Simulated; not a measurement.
# NbRu3 (P-6m2): a series of runs

The runs below take NbRu3 through single point, equation of state, with LDA.

All numbers are computed with an electronic-structure code; they aren't measurements. Logs are shortened: lines on timing, memory, paths and dates and some standing lists are left out, and cuts for length are marked.

### Step 1. The crystal as given

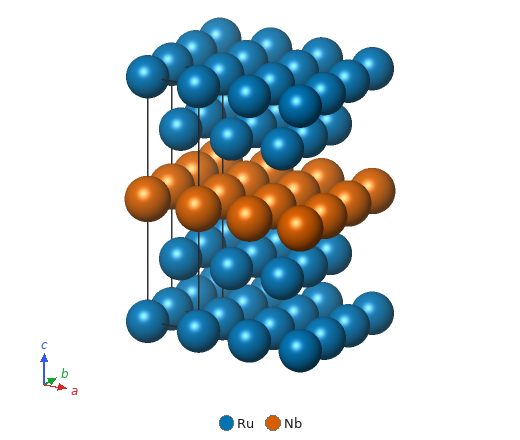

The structure, seen slightly off an axis (ruthenium blue, niobium orange).

The cell comes from a database or a generator and needn't be the stable form of this composition.

### Step 2. Single point, LDA, 14.13 Å³/atom (volume scaled by 0.94)

Input file input.yaml:

```yaml
crystal:
  lattice:
    - [2.7184106875, 0.0, 0.0]
    - [-1.3592053437, 2.3542127133, 0.0]
    - [0.0, 0.0, 8.8292711473]
  atoms:
    - { symbol: Ru, position: [0.3333333333, 0.6666666667, 0.235094] }
    - { symbol: Ru, position: [0.3333333333, 0.6666666667, 0.764906] }
    - { symbol: Ru, position: [0.0, 0.0, 0.0] }
    - { symbol: Nb, position: [0.0, 0.0, 0.5] }
hamiltonian:
  xc: lda
  pseudopotentials: { kind: paw }
kpoints:
  mp_grid: { grid: [11, 11, 3] }
scf:
  occupations: { method: fermi_dirac, width: 0.05 }
output:
  forces: true
  stress: true
  eigenvalues: true
  write_density: true
  write_potential: true
  elf: true
  volumetric_format: npy
```

Potentials or basis: built-in PAW.

On the command line:

```
dft run input.yaml --threads 2 --pin off --max-ram 5632MiB --backend cpu --events-out ev --progress --plain --runs-dir out
```

The log of the run:

```text
Warning: RAYON_NUM_THREADS=2 ignored (pool sized by the plan → 2); use --threads N
Engine: dft, aarch64-unknown-linux-gnu
Pseudopotentials: kind: paw
Pseudopotential: Ru, paw, valence charge 16, recommended cutoff 420 eV (normal), Ru.paw
Pseudopotential: Nb, paw, valence charge 13, recommended cutoff 420 eV (normal), Nb.paw
Functional definition: SPW92
  exchange = slater_x
  correlation = pw_c
Crystal: 4 atoms, lattice volume = 56.505 Å³
Basis set: ecut = 420 eV, 1091 PW (Γ)
Bands: 37, of which v1, the nominal top of the filled ones, is band 31 counted from 1 (30 counted from 0)
Symmetry: 12 space group operations
Space group: P-6m2 (ITA 187), of the structure as read, at distance tolerance 3.8e-5 Å
k-points: 32 of 363 (time reversal used)
Non-local potential: Ru, projectors of the file, l = 0: 3, l = 1: 2, l = 2: 2, l = 3: 1
Non-local potential: Nb, projectors of the file, l = 0: 3, l = 1: 2, l = 2: 2, l = 3: 1
PAW form: soft (Blöchl's): semilocal exchange-correlation on the pseudo side does not see the compensation charge
PAW frozen core: Ru, regenerated for the run's functional, and the local potential with it (the file was generated under x = pbe(κ = 0.804, μ = 0.2195149727645171), c = pbe(β = 0.06672455060314922))
PAW frozen core: Nb, regenerated for the run's functional, and the local potential with it (the file was generated under x = pbe(κ = 0.804, μ = 0.2195149727645171), c = pbe(β = 0.06672455060314922))
PAW one-centre angular grid: Ru, 590 points (default); XC on 64 Gauss nodes
PAW one-centre angular grid: Nb, 590 points (default); XC on 64 Gauss nodes
Initial density: superposition of atomic densities (neutral atoms: chi_scale 0, normalization atom), corrected by the library's trained network
Initial wavefunctions: pseudopotential atomic-orbital guess
Functional: x = slater, c = lda
SCF iter   1: F=—  HF=-21717.336534 eV  |F-HF|=—  |Δ(HF+E_count)|=         —  Δρ=1.74e-2  dr2=4.34e-1  ethr=1.77e-3  ⟨swp⟩=5.6  Hψ=3980  notcnv=0
preconditioner: auto → Kerker (q_TF=auto, 2.763 Å⁻¹)  [metal: Δε(μ)=0.033 eV  Ē_g=4.877 eV  σ=0.050 eV  W_gap=0.16  n_scr=24 (ndim 8)  ℏωp=26.6 eV  f_vac=0.000  D(μ)=3.28/eV (n_scr^D=38)]
SCF iter   2: F=—  HF=-21717.316545 eV  |F-HF|=—  |Δ(HF+E_count)|=   2.00e-2  Δρ=8.53e-3  dr2=1.11e-1  ethr=7.12e-4  ⟨swp⟩=1.0  Hψ=1440  notcnv=0
SCF iter   3: F=—  HF=-21717.309414 eV  |F-HF|=—  |Δ(HF+E_count)|=   7.13e-3  Δρ=1.16e-3  dr2=1.65e-3  ethr=1.82e-4  ⟨swp⟩=1.4  Hψ=1189  notcnv=0  defer=13
SCF iter   4: F=—  HF=-21717.309232 eV  |F-HF|=—  |Δ(HF+E_count)|=   1.82e-4  Δρ=2.19e-4  dr2=6.63e-5  ethr=2.70e-6  ⟨swp⟩=2.0  Hψ=1945  notcnv=0  defer=13
SCF iter   5: F=—  HF=-21717.309225 eV  |F-HF|=—  |Δ(HF+E_count)|=   6.82e-6  Δρ=6.78e-5  dr2=9.93e-6  ethr=1.09e-7  ⟨swp⟩=2.0  Hψ=1519  notcnv=0  defer=14
SCF iter   6: F=—  HF=-21717.309224 eV  |F-HF|=—  |Δ(HF+E_count)|=   7.15e-7  Δρ=1.64e-5  dr2=1.55e-7  ethr=1.63e-8  ⟨swp⟩=1.3  Hψ=1182  notcnv=0  defer=14
SCF iter   7: F=-21717.309224 eV  HF=-21717.309224 eV  |F-HF|=6.55e-9  |Δ(HF+E_count)|=   1.37e-8  Δρ=2.78e-6  dr2=8.45e-9  ethr=1.64e-10  ⟨swp⟩=9.2  Hψ=7048  notcnv=0
SCF 1 converged in 7 iterations: F = -21717.309224 eV  dr2 = 8.45e-9
SCF converged after 7 iterations
Free energy (F): -21717.309224 eV
Harris-Foulkes:  -21717.309224 eV  (|F-HF|=6.55e-9)
Internal energy: -21717.282844 eV  (E = F + TS)
E sigma→0 (E₀):  -21717.296034 eV
Entropy (-TS):   -0.026380 eV (-6.595 meV/atom)
Fermi energy:    22.488304 eV
--- Per-component energies (eV) ---
  E_band       = -213.990066
  E_kinetic    = 1945.244943
  E_local      = -4888.901896  (includes V_loc(G=0)·N_el)
  E_nonlocal   = 1170.238211
  E_hartree    = 1639.037264
  E_xc         = -745.526227
  E_vxc        = -932.589947  (∫ρ·V_xc dr)
  E_paw        = -12989.612637  (= ΣΔE_a)
  E_vpaw       = -786.057384  (= ΣTr[D̂ρ^β])
  E_aug_tail   = -0.000692  (compensation charges beyond the density's cutoff)
  E_ewald      = -7849.902560
  E_core_change = 2.140749  (= ΣΔE_core)
  E_smearing   = -0.026380  (= −TS)
  E_closure    = -0.000000  (closes the sum)
  Σ components = -21717.309224   (vs F -21717.309224, Δ=0.00e0)
--- Forces (eV/Å), atoms counted from 1 ---
  atom   1  Ru    -0.00000000     0.00000000    -0.11671245
  atom   2  Ru    -0.00000000     0.00000000     0.11671245
  atom   3  Ru     0.00000000    -0.00000000    -0.00000000
  atom   4  Nb     0.00000000    -0.00000000    -0.00000000
  max |Σ_I F_I| component: 3.70e-17 eV/Å
--- Stress (GPa, compression-positive) ---
       -1.691387       0.000000      -0.000000
        0.000000      -1.691387       0.000000
       -0.000000       0.000000      -0.318525
  P = ⅓ Tr σ = -1.2338 GPa (-12.338 kbar)
--- Band table (eV; the first three rows and the last of 32) ---
  k-point 0: bands = ["-50.5572", "-50.1784", "-50.1557", "-31.9937", "-20.9325", "-20.2663", "-20.2095", "-20.2095", "-19.9332", "-19.8269", "-19.8269", "-19.8109", "-19.8109", "-8.1686", "-7.0148", "-7.0148", "14.7541", "16.2856", "16.6168", "17.4866", "19.6044", "19.6044", "19.8686", "19.8686", "19.9537", "20.2248", "20.4483", "20.4483", "20.8215", "21.5591", "21.5591", "22.3014", "22.3014", "23.5712", "23.5712", "23.6773", "23.6773"]
  k-point 1: bands = ["-50.5572", "-50.1785", "-50.1556", "-31.9937", "-20.9298", "-20.2753", "-20.2095", "-20.2095", "-19.9268", "-19.8270", "-19.8270", "-19.8108", "-19.8108", "-8.1688", "-7.0148", "-7.0148", "14.9821", "16.0283", "16.4103", "17.4779", "19.5945", "19.5945", "19.8732", "19.8732", "19.9883", "20.4385", "20.4392", "20.4392", "21.4405", "21.5689", "21.5689", "22.5126", "22.5126", "23.0561", "23.0561", "23.1231", "23.9718"]
  k-point 2: bands = ["-50.5477", "-50.1704", "-50.1491", "-31.9647", "-20.9129", "-20.3435", "-20.2253", "-20.1830", "-19.9682", "-19.8689", "-19.8539", "-19.8407", "-19.8225", "-8.1416", "-7.1935", "-7.0540", "15.0584", "16.5346", "16.8952", "17.7630", "19.3265", "19.3491", "19.8211", "19.8227", "20.0234", "20.1624", "20.5083", "20.6747", "20.9992", "21.2580", "21.4533", "22.2887", "22.3942", "22.4351", "23.6214", "23.7142", "23.8389"]
  k-point 31: bands = ["-50.4215", "-50.0645", "-50.0644", "-31.5703", "-20.8634", "-20.7214", "-20.7056", "-20.3685", "-20.3159", "-20.2161", "-20.1636", "-20.0851", "-20.0225", "-8.6555", "-8.2609", "-7.7784", "17.1561", "17.6685", "17.9672", "18.2347", "18.5242", "18.8157", "19.0215", "19.3059", "19.9844", "20.1986", "20.6375", "21.1616", "21.5096", "22.3212", "23.1084", "23.7267", "24.1511", "24.4688", "24.5024", "26.0726", "29.4087"]
```

Run time: 4.4 s. Hardware: 2 threads of Arm Neoverse V1, shared host; peak memory 0.33 GiB.

Results:

| Quantity | Value |
| --- | --- |
| Free energy | -21717.3092 eV |
| Pressure | -1.2 GPa |
| Largest force | 0.117 eV/Å |
| Band gap on the k mesh | none (metal or under the smearing width) |

### Step 3. Single point, LDA, 14.43 Å³/atom (volume scaled by 0.96)

input.yaml: that of step 2 with these lines changed.

```diff
@@ -2,5 +2,5 @@
   lattice:
-    - [2.7184106875, 0.0, 0.0]
-    - [-1.3592053437, 2.3542127133, 0.0]
-    - [0.0, 0.0, 8.8292711473]
+    - [2.7375550554, 0.0, 0.0]
+    - [-1.3687775277, 2.3707922223, 0.0]
+    - [0.0, 0.0, 8.8914511618]
   atoms:
@@ -21,5 +21 @@
   eigenvalues: true
-  write_density: true
-  write_potential: true
-  elf: true
-  volumetric_format: npy
```

Potentials or basis: built-in PAW.

On the command line:

```
dft run input.yaml --threads 2 --pin off --max-ram 5632MiB --backend cpu --events-out ev --progress --plain --runs-dir out
```

It took 2.7 s on 2 threads of Arm Neoverse V1, shared host; peak memory 0.32 GiB.

Results (log left out):

| Property | Result |
| --- | --- |
| Free energy | -21717.2768 eV |
| Pressure | -7.3 GPa |
| Largest force | 0.204 eV/Å |
| Band gap on the k mesh | none (metal or under the smearing width) |

### Step 4. Single point, LDA, 14.73 Å³/atom (volume scaled by 0.98)

input.yaml: that of step 3 with these lines changed.

```diff
@@ -2,5 +2,5 @@
   lattice:
-    - [2.7375550554, 0.0, 0.0]
-    - [-1.3687775277, 2.3707922223, 0.0]
-    - [0.0, 0.0, 8.8914511618]
+    - [2.7564353421, 0.0, 0.0]
+    - [-1.378217671, 2.3871430302, 0.0]
+    - [0.0, 0.0, 8.9527734525]
   atoms:
```

On the command line:

```
dft run input.yaml --threads 2 --pin off --max-ram 5632MiB --backend cpu --events-out ev --progress --plain --runs-dir out
```

It took 3 s on 2 threads of Arm Neoverse V1, shared host; peak memory 0.32 GiB.

Results (log left out):

| Property | Result |
| --- | --- |
| Free energy | -21717.2017 eV |
| Pressure | -12.6 GPa |
| Largest force | 0.281 eV/Å |
| Band gap on the k mesh | none (metal or under the smearing width) |

### Step 5. Single point, LDA, 15.03 Å³/atom

input.yaml: that of step 4 with these lines changed.

```diff
@@ -2,5 +2,5 @@
   lattice:
-    - [2.7564353421, 0.0, 0.0]
-    - [-1.378217671, 2.3871430302, 0.0]
-    - [0.0, 0.0, 8.9527734525]
+    - [2.7750604702, 0.0, 0.0]
+    - [-1.3875302351, 2.4032728643, 0.0]
+    - [0.0, 0.0, 9.013267]
   atoms:
```

On the command line:

```
dft run input.yaml --threads 2 --pin off --max-ram 5632MiB --backend cpu --events-out ev --progress --plain --runs-dir out
```

Run time: 3.8 s. Hardware: 2 threads of Arm Neoverse V1, shared host; peak memory 0.33 GiB.

It converged, with:

| Item | Value |
| --- | --- |
| Free energy | -21717.0886 eV |
| Pressure | -17.4 GPa |
| Largest force | 0.349 eV/Å |
| Band gap on the k mesh | none (metal or under the smearing width) |

### Step 6. Single point, LDA, 15.33 Å³/atom (volume scaled by 1.02)

input.yaml: that of step 5 with these lines changed.

```diff
@@ -2,5 +2,5 @@
   lattice:
-    - [2.7750604702, 0.0, 0.0]
-    - [-1.3875302351, 2.4032728643, 0.0]
-    - [0.0, 0.0, 9.013267]
+    - [2.7934388897, 0.0, 0.0]
+    - [-1.3967194449, 2.4191890425, 0.0]
+    - [0.0, 0.0, 9.0729592495]
   atoms:
```

Potentials or basis: built-in PAW.

On the command line:

```
dft run input.yaml --threads 2 --pin off --max-ram 5632MiB --backend cpu --events-out ev --progress --plain --runs-dir out
```

It took 3.2 s on 2 threads of Arm Neoverse V1, shared host; peak memory 0.33 GiB.

The run converged. Its results:

```yaml
Free_energy: -21716.9420 eV
Pressure: -21.6 GPa
Largest_force: 0.410 eV/Å
Band_gap_on_the_k_mesh: none (metal or under the smearing width)
```

### Step 7. Single point, LDA, 15.63 Å³/atom (volume scaled by 1.04)

input.yaml: that of step 6 with these lines changed.

```diff
@@ -2,5 +2,5 @@
   lattice:
-    - [2.7934388897, 0.0, 0.0]
-    - [-1.3967194449, 2.4191890425, 0.0]
-    - [0.0, 0.0, 9.0729592495]
+    - [2.8115786116, 0.0, 0.0]
+    - [-1.4057893058, 2.4348985024, 0.0]
+    - [0.0, 0.0, 9.1318762202]
   atoms:
```

On the command line:

```
dft run input.yaml --threads 2 --pin off --max-ram 5632MiB --backend cpu --events-out ev --progress --plain --runs-dir out
```

It took 3.2 s on 2 threads of Arm Neoverse V1, shared host; peak memory 0.33 GiB.

The run converged. Its results:

```
Free energy            : -21716.7657 eV
Pressure               : -25.3 GPa
Largest force          : 0.463 eV/Å
Band gap on the k mesh : none (metal or under the smearing width)
```

### Step 8. Single point, LDA, 15.93 Å³/atom (volume scaled by 1.06)

input.yaml: that of step 7 with these lines changed.

```diff
@@ -2,5 +2,5 @@
   lattice:
-    - [2.8115786116, 0.0, 0.0]
-    - [-1.4057893058, 2.4348985024, 0.0]
-    - [0.0, 0.0, 9.1318762202]
+    - [2.8294872384, 0.0, 0.0]
+    - [-1.4147436192, 2.4504078282, 0.0]
+    - [0.0, 0.0, 9.1900426051]
   atoms:
@@ -21 +21,5 @@
   eigenvalues: true
+  write_density: true
+  write_potential: true
+  elf: true
+  volumetric_format: npy
```

On the command line:

```
dft run input.yaml --threads 2 --pin off --max-ram 5632MiB --backend cpu --events-out ev --progress --plain --runs-dir out
```

Wall time 4.6 s (2 threads of Arm Neoverse V1, shared host); peak memory 0.34 GiB.

The run converged. Its results:

- Free energy: -21716.5631 eV
- Pressure: -28.6 GPa
- Largest force: 0.510 eV/Å
- Band gap on the k mesh: none (metal or under the smearing width)

### Step 9. Equation of state, LDA

Potentials or basis: built-in PAW.

This step only gathers the single runs of the series.

Results:

```
Equilibrium volume                        : 14.07 Å³/atom (rough: see the caveat)
Bulk modulus at fixed shape and positions : 308 GPa (rough)
```

Energy against volume, from the lowest point:
| volume (Å³/atom) | energy (meV/atom) |
| --- | --- |
| 14.126 | 0.00 |
| 14.427 | 8.10 |
| 14.727 | 26.88 |
| 15.028 | 55.15 |
| 15.328 | 91.80 |
| 15.629 | 135.89 |
| 15.930 | 186.54 |

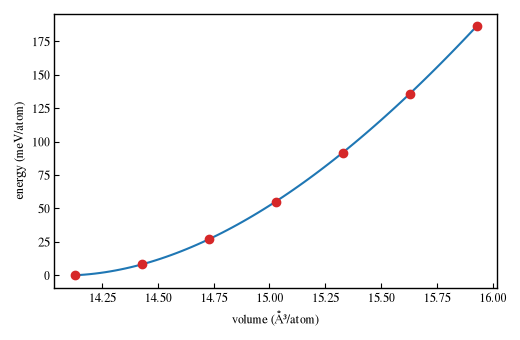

E(V) and its fit.

Caveat: the fit and the printed pressures may not fully agree, or the minimum may lie at the end of the range; the cell was scaled at fixed shape and fractional positions, which overstates the stiffness of a crystal with free parameters, most of all of layers and chains.
